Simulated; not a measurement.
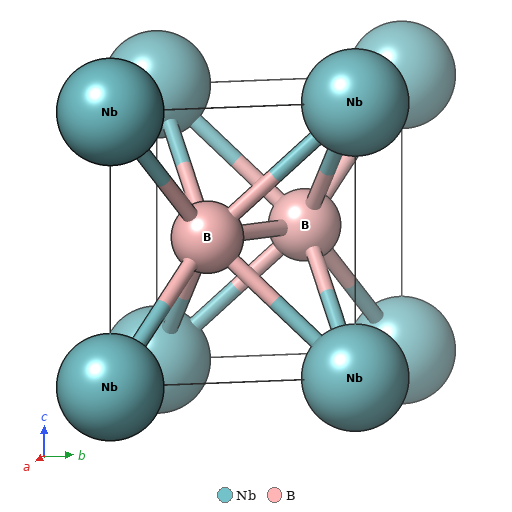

System: NbB₂, space group P6/mmm (No. 191). The picture shows the conventional cell.

Structure:
```cif
data_structure
_symmetry_space_group_name_H-M 'P 1'
_symmetry_Int_Tables_number 1
_cell_length_a 3.0944
_cell_length_b 3.0945
_cell_length_c 3.2915
_cell_angle_alpha 90.000
_cell_angle_beta 90.000
_cell_angle_gamma 119.999
_cell_volume 27.30
loop_
_atom_site_label
_atom_site_type_symbol
_atom_site_fract_x
_atom_site_fract_y
_atom_site_fract_z
_atom_site_occupancy
Nb1 Nb 0.00000 0.00000 0.00000 1
B1 B 0.33333 0.66667 0.50000 1
B2 B 0.66667 0.33333 0.50000 1
```

One of the inputs:
```
crystal:
  lattice:
    - [3.0571640359, 0.0, 0.0]
    - [-1.5285820179, 2.6475817186, 0.0]
    - [0.0, 0.0, 3.2485305704]
  atoms:
    - { symbol: Nb, position: [0.0, 0.0, 0.0] }
    - { symbol: B, position: [0.3333333333, 0.6666666667, 0.5] }
    - { symbol: B, position: [0.6666666667, 0.3333333333, 0.5] }
basis:
  ecutwfc: 420
kpoints:
  mp_grid: { grid: [15, 15, 12] }
hamiltonian:
  xc: pbesol
scf:
  occupations: { method: gaussian, width: 0.1 }
output:
  forces: true
  stress: true
  eigenvalues: true
relax:
  adjacent_minimum: "off"
  f_tol: 0.008
  max_steps: 50
  cell: { stress_tol: 0.08, p_target: 12.0 }
```

Command:
```bash
dft run input.yaml --threads 1 --pin off --max-ram 1331MiB --backend cpu --events-out ev --progress --plain --runs-dir out
```

Method: volume, enthalpy and cell of a crystal along a series of hydrostatic pressures at zero temperature, keeping its symmetry; changes are against the given cell; the k mesh follows the cell and the gap; plane waves with PAW datasets, Γ-centred k mesh. Level: PBEsol, no spin polarisation.

wave cutoff 420 eV; occupations Gaussian; k mesh at zero pressure 15×15×12; smearing width at zero pressure 0.1 eV.

The change of b equals the change of a.

Describe the result: the volume change and change of a against applied pressure. The applied pressure takes the values −1, 0, 1, 4, 12, 25, 50, 90 GPa.

The volume change falls from 0.34 % at applied pressure −1 GPa to −18.18 % at 90 GPa. The change of a falls from 0.10 % at applied pressure −1 GPa to −6.05 % at 90 GPa. The solid is metallic at every point.

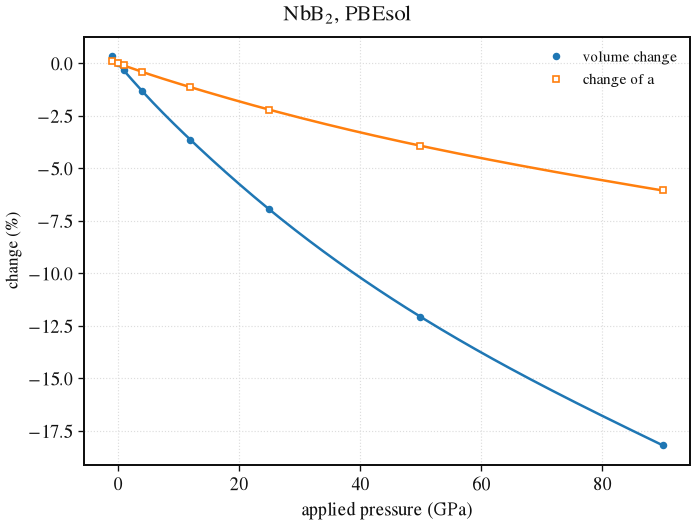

Limits of the calculation: far from the equilibrium volume.

Cost: 8 timed runs behind this (inputs of 3 atoms) took 11 to 22 s of wall time each (median 14 s), on one thread (processor not recorded). For example: PBEsol cell relaxation, 22 s. The program was a development build.
